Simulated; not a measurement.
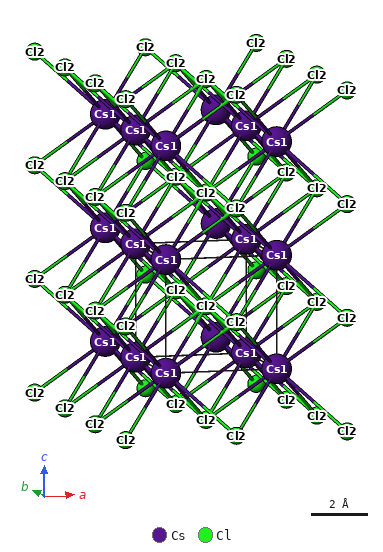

The starting point is a symmetric starting cell of CsCl. Style: ball-and-stick. Shown: the cell of the calculation, repeated 1 × 2 × 2 with one cell outlined, slightly off an axis.

Theory: DFT PBEsol, scalar-relativistic, plane waves, PAW. Set-up: plane-wave cutoff 420 eV; k-point mesh 6 × 6 × 6; occupations gaussian; smearing width 0.02 eV; no spin polarisation.

The variant: All lengths are scaled by +2.1 % (volume +6.5 %), the atoms keeping their fractional coordinates. No relaxation follows. The starting cell wasn't computed here and needn't be at equilibrium, so the pressure needn't be due to the change alone.

> What is the effect?

The pressure is −1.4 GPa (not all of it need come from the change, since the unchanged cell can be under pressure at this level too). All forces vanish by symmetry. Some distances before and after: Cl–Cs 3.571 → 3.646 Å. The space group stays Pm-3m (No. 221).

Drawn alike, the variant:

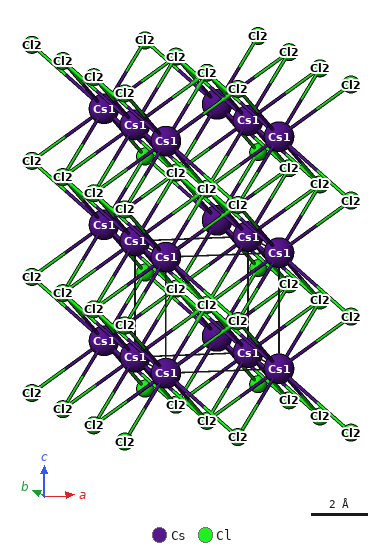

Run time: the PBEsol single point behind this (2 atoms in its input) took 1.4 s on one thread (processor not recorded). The program was a development build.
